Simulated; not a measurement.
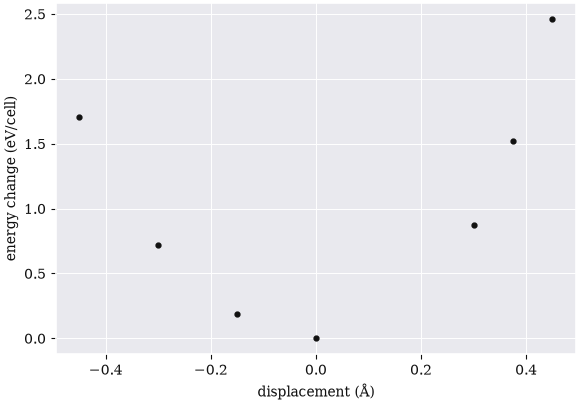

The picture above shows the energy change against displacement for SnO₂, space group Pnnm (No. 58).

Structure:
```
CELL_PARAMETERS angstrom
4.78800 0.00000 0.00000
0.00000 4.86658 0.00000
0.00000 0.00000 3.24090
ATOMIC_POSITIONS crystal
Sn 0.50000 0.50000 0.50000
Sn 0.00000 0.00000 0.00000
O 0.29185 0.32104 0.00000
O 0.79185 0.17896 0.50000
O 0.20814 0.82104 0.50000
O 0.70815 0.67896 0.00000
```

Computed with an electronic-structure code: one atom of a crystal moved along a line, all else fixed, by plane-wave density functional theory with PAW datasets, free energies less that of the undisturbed cell; scalar-relativistic. Level: LDA, no spin polarisation.

```tsv
setting	value
wave cutoff	420 eV
k mesh	6×6×8
occupations	Gaussian
smearing width	0.05 eV
k shift	(0, 0, 0) (mesh steps)
start	as given
moved atom	3
direction	(0.5774, 0.5774, 0.5774) (Cartesian unit vector)
```

The points at displacement 0.075 Å, 0.150 Å and 0.225 Å are left out of the plot. What values does the calculation give there?

| displacement (Å) | energy change (eV/cell) |
| --- | --- |
| 0.075 | 0.04 |
| 0.150 | 0.18 |
| 0.225 | 0.44 |

Keep in mind: reference crystal is not relaxed.

Timing: 10 of the runs behind this (LDA single point; inputs of 6 atoms) needed 4.6 to 9.1 s of wall time each (median 8.5 s), on 2 threads of AMD EPYC 7R13 (Zen 3) or Intel Xeon 6975P-C (Granite Rapids). The hosts were shared, so the times are rough. The program was a development build.
